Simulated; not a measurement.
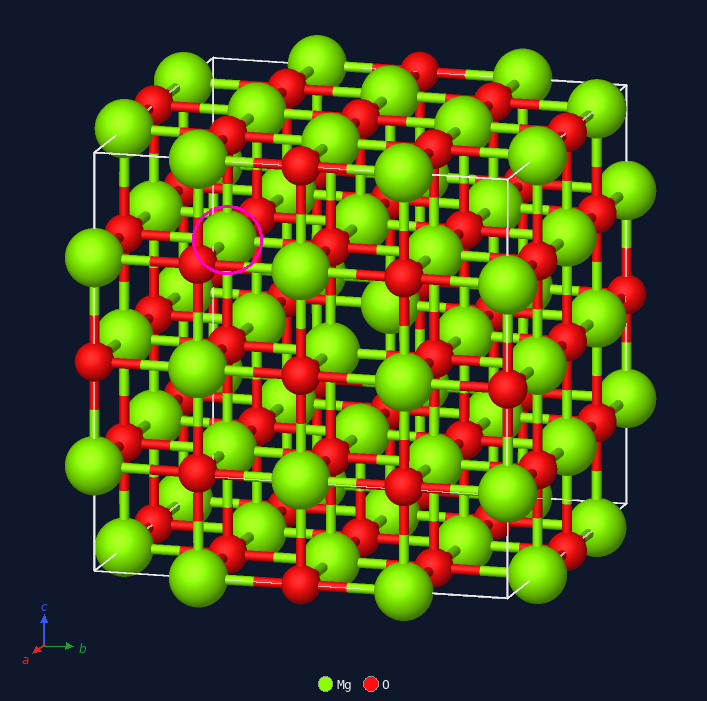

The figure gives a ball-and-stick picture of the atoms, viewed slightly off an axis. The frame is the drawn cell (a repeat of the simulation cell); atoms at its boundary are shown with their periodic copies.

The cell is given by a = 8.51 Å, b = 8.51 Å, c = 8.51 Å, α = 90.00°, β = 90.00°, γ = 90.00°.

The bonds drawn are Mg–O up to 2.67 Å (cut-off distances).

The composition is Mg$_{16}$O$_{15}$.

> What are the neighbours of O?

Each O has six Mg in an octahedral arrangement at about 2.1 Å.

> What element is marked by the ring, and how is it coordinated?

It is a magnesium atom, bonded to six O in an octahedral arrangement at about 2.1 Å.

> Describe the connectivity.

The bonds build a three-dimensional framework.

Origin of the cell: a structure listed in the Materials Project, repeated into a supercell with a point defect put in. The atoms were relaxed in a fixed cell with DFT PBE, scalar-relativistic, plane waves, PAW.

Timing: the PBE relaxation behind this (31 atoms in its input) needed 30 s of wall time on 4 threads of Arm Neoverse V1, with a peak memory of 1.1 GiB. The host was shared with other jobs. The program was a development build.
